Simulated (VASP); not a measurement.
**Geometry relaxation of CaSi₂**

CaSi₂ (3 atoms in the cell), computed with Kohn-Sham DFT of a periodic cell, PBE, VASP PAW PBE potentials, recommended, no spin polarisation (VASP 6.6.1).

The structure derives from an entry of the Crystallography Open Database.

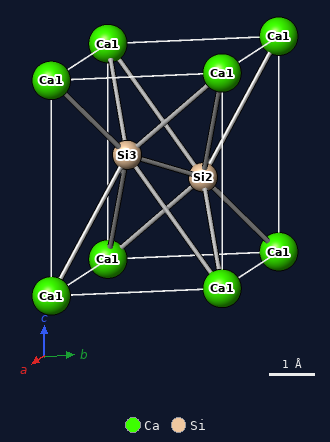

**Figure 1.** The structure as given in the input (ball-and-stick view of the cell of the calculation, seen slightly off an axis; atoms are numbered from 1 in the order of the input).

## INCAR
```
SYSTEM = CaSi2
PREC = Accurate
ENCUT = 520
EDIFF = 1E-7
ISMEAR = 0
SIGMA = 0.1
LREAL = .False.
LASPH = .True.
NELM = 120
ALGO = Normal
ISIF = 3
LWAVE = .False.
LCHARG = .False.
GGA = PE
IBRION = 2
NSW = 60
EDIFFG = -0.005
POTIM = 0.3
```

## KPOINTS
```
regular mesh
0
Gamma
  10 10 7
  0 0 0
```

## POSCAR
```
CaSi2                                   
1.0
    3.8911690980     -0.0000000000      0.0000000000
   -1.9455845490      3.3698512845     -0.0000000000
    0.0000000000     -0.0000000000      4.9438228138
  Ca              Si            
     1     2
Direct
     1.0000000000000000    1.0000000000000000    0.0000000000000000
     0.3333333300000021    0.6666666699999979    0.4138759251456877
     0.6666666699999979    0.3333333300000021    0.5861240748543122
```

Hardware: 1 thread of Intel Xeon @ 2.50GHz (Skylake/Cascade Lake), 64 GiB of memory available, shared host.

Command:
```bash
cat potpaw_PBE.64/Ca_sv/POTCAR potpaw_PBE.64/Si/POTCAR > POTCAR
mpirun -np 1 vasp_std > vasp.out
```

## OSZICAR
```
N       E                     dE             d eps       ncg     rms          rms(c)
DAV:   1     0.951086751752E+02    0.95109E+02   -0.82433E+03  2080   0.124E+03
DAV:   2    -0.953607792737E+01   -0.10464E+03   -0.10240E+03  2290   0.272E+02
DAV:   3    -0.138060447797E+02   -0.42700E+01   -0.42153E+01  3293   0.485E+01
DAV:   4    -0.139913303237E+02   -0.18529E+00   -0.18504E+00  3151   0.879E+00
DAV:   5    -0.139952827831E+02   -0.39525E-02   -0.39520E-02  2984   0.114E+00    0.540E+00
DAV:   6    -0.139039747349E+02    0.91308E-01   -0.81370E-02  2658   0.190E+00    0.324E+00
DAV:   7    -0.138701320099E+02    0.33843E-01   -0.11583E-01  2782   0.258E+00    0.214E-01
DAV:   8    -0.138704263368E+02   -0.29433E-03   -0.10474E-02  2780   0.519E-01    0.105E-01
DAV:   9    -0.138706111905E+02   -0.18485E-03   -0.47495E-04  2857   0.149E-01    0.459E-02
DAV:  10    -0.138706440504E+02   -0.32860E-04   -0.71647E-05  2671   0.589E-02    0.843E-03
DAV:  11    -0.138706438085E+02    0.24194E-06   -0.69997E-06  2756   0.220E-02    0.478E-03
DAV:  12    -0.138706440098E+02   -0.20128E-06   -0.56645E-07  2733   0.551E-03    0.133E-03
DAV:  13    -0.138706439032E+02    0.10655E-06   -0.21718E-08  1540   0.158E-03    0.411E-04
DAV:  14    -0.138706438458E+02    0.57452E-07   -0.10107E-08  1405   0.946E-04
   1 F= -.13870644E+02 E0= -.13869204E+02  d E =-.138706E+02
       N       E                     dE             d eps       ncg     rms          rms(c)
DAV:   1    -0.138706464150E+02   -0.25117E-05   -0.29578E-05  2270   0.474E-02    0.329E-03
DAV:   2    -0.138706462336E+02    0.18141E-06   -0.76057E-07  2778   0.730E-03    0.200E-03
DAV:   3    -0.138706460874E+02    0.14613E-06   -0.12962E-07  1611   0.370E-03    0.251E-04
DAV:   4    -0.138706461083E+02   -0.20874E-07   -0.21659E-08  1295   0.153E-03
   2 F= -.13870646E+02 E0= -.13869203E+02  d E =-.226253E-05
```

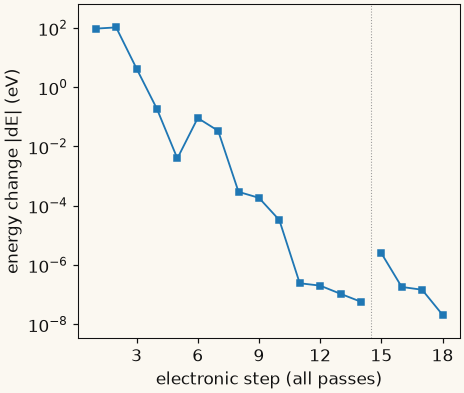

**Figure 2.** Convergence of the self-consistent field: energy change |dE| against the electronic step. Each stretch between dotted lines is the SCF of one geometry step of a relaxation. The 2 ionic steps take 4 to 14 electronic steps each. The density is held fixed in the first few steps, and dE rises again when its update begins.

## Parts of OUTCAR
```
SYSTEM = CaSi2
   PREC = Accurate
   ENCUT = 520
   EDIFF = 1E-7
   ISMEAR = 0
   LREAL = .False.
   LASPH = .True.
   NELM = 120
   ISIF = 3
   GGA = PE
   IBRION = 2
   NSW = 60
   EDIFFG = -0.005
   POTIM = 0.3

 ion  position               nearest neighbor table
   1  0.000  0.000  0.000-   2 3.04   3 3.04   2 3.04   3 3.04   3 3.04   2 3.04
   2  0.333  0.667  0.414-   3 2.40   3 2.40   3 2.40   1 3.04   1 3.04   1 3.04
   3  0.667  0.333  0.586-   2 2.40   2 2.40   2 2.40   1 3.04   1 3.04   1 3.04

  LATTYP: Found a hexagonal cell.
 ALAT       =     3.8911690980
 C/A-ratio  =     1.2705237653

  Lattice vectors:

 A1 = (   3.8911690980,   0.0000000000,   0.0000000000)
 A2 = (  -1.9455845490,   3.3698512845,   0.0000000000)
 A3 = (   0.0000000000,   0.0000000000,   4.9438228138)

Analysis of symmetry for initial positions (statically):
=====================================================================
 Subroutine PRICEL returns:
 Original cell was already a primitive cell.

 Routine SETGRP: Setting up the symmetry group for a
 hexagonal supercell.

 Subroutine GETGRP returns: Found 12 space group operations
 (whereof 12 operations were pure point group operations)
 out of a pool of 24 trial point group operations.

The static configuration has the point symmetry D_3d.

Analysis of symmetry for dynamics (positions and initial velocities):
=====================================================================
 Subroutine PRICEL returns:
 Original cell was already a primitive cell.

 Routine SETGRP: Setting up the symmetry group for a
 hexagonal supercell.

 Subroutine GETGRP returns: Found 12 space group operations
 (whereof 12 operations were pure point group operations)
 out of a pool of 24 trial point group operations.

The dynamic configuration has the point symmetry D_3d.

 Subroutine INISYM returns: Found 12 space group operations
 (whereof 12 operations are pure point group operations),
 and found     1 'primitive' translations

----------------------------------------------------------------------------------------

                                     Primitive cell

  volume of cell :      64.8267

  direct lattice vectors                    reciprocal lattice vectors
     3.891169098  0.000000000  0.000000000     0.256992172  0.148374500  0.000000000
    -1.945584549  3.369851285  0.000000000     0.000000000  0.296749000  0.000000000
     0.000000000  0.000000000  4.943822814     0.000000000  0.000000000  0.202272621

  length of vectors
     3.891169098  3.891169094  4.943822814     0.296749000  0.296749000  0.202272621

  position of ions in fractional coordinates (direct lattice)
     0.000000000  0.000000000  0.000000000
     0.333333330  0.666666670  0.413875925
     0.666666670  0.333333330  0.586124075

  ion indices of the primitive-cell ions
   primitive index   ion index
                 1           1
                 2           2
                 3           3

----------------------------------------------------------------------------------------

 KPOINTS: regular mesh

Automatic generation of k-mesh.
 Grid dimensions read from file:
 generate k-points for:   10   10    7

 Generating k-lattice:

  Cartesian coordinates                     Fractional coordinates (reciprocal lattice)
     0.025699217  0.014837450  0.000000000     0.100000000  0.000000000  0.000000000
     0.000000000  0.029674900  0.000000000     0.000000000  0.100000000  0.000000000
     0.000000000  0.000000000  0.028896089     0.000000000  0.000000000  0.142857143

  Length of vectors
     0.029674900  0.029674900  0.028896089

  Shift w.r.t. Gamma in fractional coordinates (k-lattice)
     0.000000000  0.000000000  0.000000000

 Subroutine IBZKPT returns following result:
 ===========================================

 Found     80 irreducible k-points:

 Following reciprocal coordinates:
            Coordinates               Weight
  0.000000  0.000000  0.000000      1.000000
  0.100000 -0.000000  0.000000      6.000000
  0.200000 -0.000000  0.000000      6.000000
  0.300000 -0.000000  0.000000      6.000000
  0.400000  0.000000  0.000000      6.000000
  0.500000  0.000000  0.000000      3.000000
  0.100000  0.100000  0.000000      6.000000
  0.200000  0.100000  0.000000     12.000000
  0.300000  0.100000  0.000000     12.000000
  0.400000  0.100000  0.000000     12.000000
  0.200000  0.200000  0.000000      6.000000
  0.300000  0.200000  0.000000     12.000000
  0.400000  0.200000  0.000000      6.000000
  0.300000  0.300000  0.000000      6.000000
  0.000000  0.000000  0.142857      2.000000
  0.100000 -0.000000  0.142857      6.000000
  0.000000  0.100000  0.142857      6.000000
  0.200000 -0.000000  0.142857      6.000000
  0.000000  0.200000  0.142857      6.000000
  0.300000 -0.000000  0.142857      6.000000
  0.000000  0.300000  0.142857      6.000000
  0.400000  0.000000  0.142857      6.000000
  0.000000  0.400000  0.142857      6.000000
  0.500000  0.000000  0.142857      6.000000
 [... further k-points ...]
   k-points           NKPTS =     80   k-points in BZ     NKDIM =     80   number of bands    NBANDS=     13
   number of dos      NEDOS =    301   number of ions     NIONS =      3
   total plane-waves  NPLWV =  36000
   dimension x,y,z NGX =    30 NGY =   30 NGZ =   40
   dimension x,y,z NGXF=    60 NGYF=   60 NGZF=   80
   ions per type =               1   2
   NGX,Y,Z   is equivalent  to a cutoff of  12.82, 12.82, 13.45 a.u.
   NGXF,Y,Z  is equivalent  to a cutoff of  25.63, 25.63, 26.90 a.u.
 SYSTEM =  CaSi2
   PREC   = accura    normal or accurate (medium, high low for compatibility)
   ISTART =      0    job   : 0-new  1-cont  2-samecut
   ICHARG =      2    charge: 1-file 2-atom 10-const
   ISPIN  =      1    spin polarized calculation?
   LNONCOLLINEAR =      F non collinear calculations
   LSORBIT =      F    spin-orbit coupling
   LASPH  =      T    aspherical Exc in radial PAW
   ENCUT  =  520.0 eV  38.22 Ry    6.18 a.u.   7.23  7.23  9.19*2*pi/ulx,y,z
   NELM   =    120;   NELMIN=  2; NELMDL= -5     # of ELM steps
   EDIFF  = 0.1E-06   stopping-criterion for ELM
   LREAL  =      F    real-space projection
   EDIFFG = -.5E-02   stopping-criterion for IOM
   NSW    =     60    number of steps for IOM
   IBRION =      2    ionic relax: 0-MD 1-quasi-New 2-CG
   NFREE  =      1    steps in history (QN), initial steepest desc. (CG)
   ISIF   =      3    stress and relaxation
   ISYM   =      2    0-nonsym 1-usesym 2-fastsym
   POTIM  = 0.3000    time-step for ionic-motion
   TEBEG  =    0.0;   TEEND  =   0.0 temperature during run
   PSTRESS=    0.0 pullay stress
   NELECT =      18.0000    total number of electrons
   NUPDOWN=      -1.0000    fix difference up-down
   EMIN   =  10.00;   EMAX   =-10.00  energy-range for DOS
   EFERMI =   0.00;   METHOD = LEGACY
   ISMEAR =     0;   SIGMA  =   0.10  broadening in eV -4-tet -1-fermi 0-gaus
   EFERMI_NEDOS =   21; number of points for ismear=-14 and -15
   IALGO  =     38    algorithm
   IMIX   =      4    mixing-type and parameters
     AMIX     =   0.40;   BMIX     =  1.00
     AMIX_MAG =   1.60;   BMIX_MAG =  1.00
  volume/ion in A,a.u.               =      21.61       145.82
  Fermi-wavevector in a.u.,A,eV,Ry     =   1.068024  2.018273 15.519835  1.140676
  Thomas-Fermi vector in A             =   2.203659
   LORBIT       =      0    0 simple, 1 ext, 2 COOP (PROOUT), +10 PAW based schemes
   GGA     = PE    functional components
   LHFCALC =     F    Hartree Fock is set to
   AEXX    =    0.0000 exact exchange contribution
   IVDW    =     0    specifies the selected vdW correction
   LEPSILON=     F    determine dielectric tensor
   LRPA    =     F    only Hartree local field effects (RPA)
 conjugate gradient relaxation of ions
 non-spin polarized calculation
 Gauss-broadening in eV      SIGMA  =   0.10
  energy-cutoff  :      520.00
  volume of cell :       64.83
 maximum number of plane-waves:      1765
 NGX is ok and might be reduce to    30
   NGX = 15   NGY = 15   NGZ = 19

--------------------------------------- Ionic step        1  -------------------------------------------

 number of electron      17.9999998 magnetization

 Free energy of the ion-electron system (eV)
  ---------------------------------------------------
  ext. energy  EPLUGINS =         0.00000000
  ---------------------------------------------------
  free energy    TOTEN  =       -13.87064385 eV

  energy without entropy =      -13.86776433  energy(sigma->0) =      -13.86920409

------------------------ aborting loop because EDIFF is reached ----------------------------------------

  FORCE on cell =-STRESS in cart. coord.  units (eV):
  Direction    XX          YY          ZZ          XY          YZ          ZX
  --------------------------------------------------------------------------------------
  -------------------------------------------------------------------------------------
  Total        0.0025213      0.0025213     -0.0072900      0.0000000      0.0000000      0.0000000
  in kB        0.0623146      0.0623146     -0.1801715      0.0000000      0.0000000      0.0000000
  external PRESSURE =      -0.0185141 kB  Pullay stress =       0.0000000 kB

 VOLUME and BASIS-vectors are now :
 -----------------------------------------------------------------------------
  energy-cutoff  :      520.00
  volume of cell :       64.83
      direct lattice vectors                 reciprocal lattice vectors
     3.891169098  0.000000000  0.000000000     0.256992172  0.148374500  0.000000000
    -1.945584549  3.369851285  0.000000000     0.000000000  0.296749000  0.000000000
     0.000000000  0.000000000  4.943822814     0.000000000  0.000000000  0.202272621

 POSITION                                       TOTAL-FORCE (eV/Angst)
 -----------------------------------------------------------------------------------
      0.00000      0.00000      0.00000         0.000000      0.000000     -0.000000
     -0.00000      2.24657      2.04613         0.000000     -0.000000      0.005852
      1.94558      1.12328      2.89769        -0.000000      0.000000     -0.005852
 -----------------------------------------------------------------------------------
    total drift:                               -0.000000     -0.000000     -0.000000

  FREE ENERGIE OF THE ION-ELECTRON SYSTEM (eV)
  ---------------------------------------------------
  free  energy   TOTEN  =       -13.8706438458 eV

  energy  without entropy=      -13.8677643272  energy(sigma->0) =      -13.86920409

--------------------------------------- Ionic step        2  -------------------------------------------

 number of electron      17.9999998 magnetization

 Free energy of the ion-electron system (eV)
  ---------------------------------------------------
  ext. energy  EPLUGINS =         0.00000000
  ---------------------------------------------------
  free energy    TOTEN  =       -13.87064611 eV

  energy without entropy =      -13.86776006  energy(sigma->0) =      -13.86920308

 E-fermi :   5.8170     XC(G=0):  -9.5607     alpha+bet :-12.0148

 val. band max:        5.8112999310   @ k =   0.4000   0.0000   0.2857
 cond. band min:       5.8551630716   @ k =   0.0000   0.4000   0.1429
 fundamental gap:      0.0438631406
 Fermi energy:         5.8170300839

 k-point     1 :       0.0000    0.0000    0.0000
  band No.  band energies     occupation
      1     -35.4827      2.00000
      2     -16.5968      2.00000
      3     -16.4352      2.00000
      4     -16.4352      2.00000
      5      -5.7957      2.00000
      6       1.6430      2.00000
      7       3.7570      2.00000
      8       4.2250      2.00000
      9       4.2250      2.00000
     10       6.9944      0.00000
     11       7.8781      0.00000
     12       7.8781      0.00000
     13       9.0101      0.00000

 k-point     2 :       0.1000   -0.0000    0.0000
  band No.  band energies     occupation
      1     -35.4817      2.00000
      2     -16.5945      2.00000
      3     -16.4481      2.00000
      4     -16.4382      2.00000
      5      -5.6734      2.00000
      6       1.6150      2.00000
      7       3.4441      2.00000
      8       3.8912      2.00000
      9       4.0381      2.00000
     10       7.1682      0.00000
     11       7.9122      0.00000
     12       8.0376      0.00000
     13       8.8957      0.00000

 k-point     3 :       0.2000   -0.0000    0.0000
  band No.  band energies     occupation
      1     -35.4790      2.00000
      2     -16.5883      2.00000
      3     -16.4815      2.00000
      4     -16.4458      2.00000
      5      -5.3115      2.00000
      6       1.1857      2.00000
      7       2.5221      2.00000
      8       3.6430      2.00000
      9       4.2517      2.00000
     10       6.4297      0.00000
     11       8.1109      0.00000
     12       8.1355      0.00000
     13       8.6144      0.00000

 k-point     4 :       0.3000   -0.0000    0.0000
  band No.  band energies     occupation
      1     -35.4757      2.00000
      2     -16.5808      2.00000
      3     -16.5223      2.00000
      4     -16.4552      2.00000
      5      -4.7270      2.00000
      6      -0.0322      2.00000
      7       2.4590      2.00000
      8       3.2637      2.00000
      9       4.6693      2.00000
     10       5.9512      0.05780
     11       7.2961      0.00000
     12       7.9717      0.00000
     13       8.1893      0.00000

 k-point     5 :       0.4000    0.0000    0.0000
  band No.  band energies     occupation
      1     -35.4730      2.00000
      2     -16.5748      2.00000
      3     -16.5548      2.00000
      4     -16.4628      2.00000
      5      -3.9727      2.00000
      6      -1.3049      2.00000
      7       2.6275      2.00000
      8       3.0091      2.00000
      9       4.8984      2.00000
     10       5.6730      1.95838
     11       6.9315      0.00000
     12       7.7956      0.00000
     13       7.8584      0.00000

 [... the levels of 18 k-points are left out ...]

 k-point    24 :       0.5000    0.0000    0.1429
  band No.  band energies     occupation
      1     -35.4719      2.00000
      2     -16.5746      2.00000
      3     -16.5663      2.00000
      4     -16.4655      2.00000
      5      -3.4241      2.00000
      6      -1.9863      2.00000
      7       2.6698      2.00000
      8       2.8830      2.00000
      9       4.5035      2.00000
     10       5.5239      1.99997
     11       7.3685      0.00000
     12       7.9152      0.00000
     13       8.0857      0.00000

 [... further k-points ...]

------------------------ aborting loop because EDIFF is reached ----------------------------------------

  FORCE on cell =-STRESS in cart. coord.  units (eV):
  Direction    XX          YY          ZZ          XY          YZ          ZX
  --------------------------------------------------------------------------------------
  -------------------------------------------------------------------------------------
  Total        0.0022101      0.0022101     -0.0070349      0.0000000      0.0000000      0.0000000
  in kB        0.0546244      0.0546244     -0.1738709      0.0000000      0.0000000      0.0000000
  external PRESSURE =      -0.0215407 kB  Pullay stress =       0.0000000 kB

 VOLUME and BASIS-vectors are now :
 -----------------------------------------------------------------------------
  energy-cutoff  :      520.00
  volume of cell :       64.83
      direct lattice vectors                 reciprocal lattice vectors
     3.891263760  0.000000000  0.000000000     0.256985921  0.148370891  0.000000000
    -1.945631880  3.369933264  0.000000000     0.000000000  0.296741781  0.000000000
     0.000000000  0.000000000  4.943475075     0.000000000  0.000000000  0.202286850

 POSITION                                       TOTAL-FORCE (eV/Angst)
 -----------------------------------------------------------------------------------
      0.00000      0.00000      4.94348         0.000000      0.000000      0.000000
     -0.00000      2.24662      2.04615        -0.000000      0.000000      0.004422
      1.94563      1.12331      2.89732         0.000000     -0.000000     -0.004422
 -----------------------------------------------------------------------------------
    total drift:                               -0.000000     -0.000000     -0.000000

  FREE ENERGIE OF THE ION-ELECTRON SYSTEM (eV)
  ---------------------------------------------------
  free  energy   TOTEN  =       -13.8706461083 eV

  energy  without entropy=      -13.8677600551  energy(sigma->0) =      -13.86920308

 reached required accuracy - stopping structural energy minimisation
```

## CONTCAR
```
CaSi2
   1.00000000000000
     3.8912637596371895    0.0000000000000000    0.0000000000000000
    -1.9456318798185948    3.3699332638822206    0.0000000000000000
     0.0000000000000000    0.0000000000000000    4.9434750748446872
  Ca              Si
     1     2
Direct
     0.0000000000000000    0.0000000000000000    1.0000000000000000
     0.3333333300000021    0.6666666699999979    0.4139101890778634
     0.6666666699999979    0.3333333300000021    0.5860898109221365

  0.00000000E+00  0.00000000E+00  0.00000000E+00
  0.00000000E+00  0.00000000E+00  0.00000000E+00
  0.00000000E+00  0.00000000E+00  0.00000000E+00
```

## Trajectory as extended XYZ (Å, eV, eV/Å), 2 frames, from step=0 to step=1
```
3
Lattice="3.8912 0.0000 0.0000 -1.9456 3.3699 0.0000 0.0000 0.0000 4.9438" Properties=species:S:1:pos:R:3:forces:R:3 step=0 energy=-13.87064
Ca    0.0000    0.0000    0.0000    0.0000   0.0000   0.0000
Si    0.0000    2.2466    2.0461    0.0000   0.0000   0.0059
Si    1.9456    1.1233    2.8977    0.0000   0.0000  -0.0059
3
Lattice="3.8913 0.0000 0.0000 -1.9456 3.3699 0.0000 0.0000 0.0000 4.9435" Properties=species:S:1:pos:R:3:forces:R:3 step=1 energy=-13.87065
Ca    0.0000    0.0000    4.9435    0.0000   0.0000   0.0000
Si    0.0000    2.2466    2.0462    0.0000   0.0000   0.0044
Si    1.9456    1.1233    2.8973    0.0000   0.0000  -0.0044
```

## Results in brief

```csv
quantity,value
outcome,converged
space group (tolerance 0.01 Å),P-3m1 (164)
electrons treated,18
free energy,−13.8706 eV
Fermi energy,5.817 eV
gap on the k-point mesh,none (metallic)
pressure,0.00 GPa
final volume,64.83 Å³
largest force (length of the vector) at the end,0.004 eV/Å
final cell,"a = 3.891 Å, b = 3.891 Å, c = 4.943 Å, α = 90.00°, β = 90.00°, γ = 120.00°"
wall time,92 s
peak memory,0.23 GiB
```
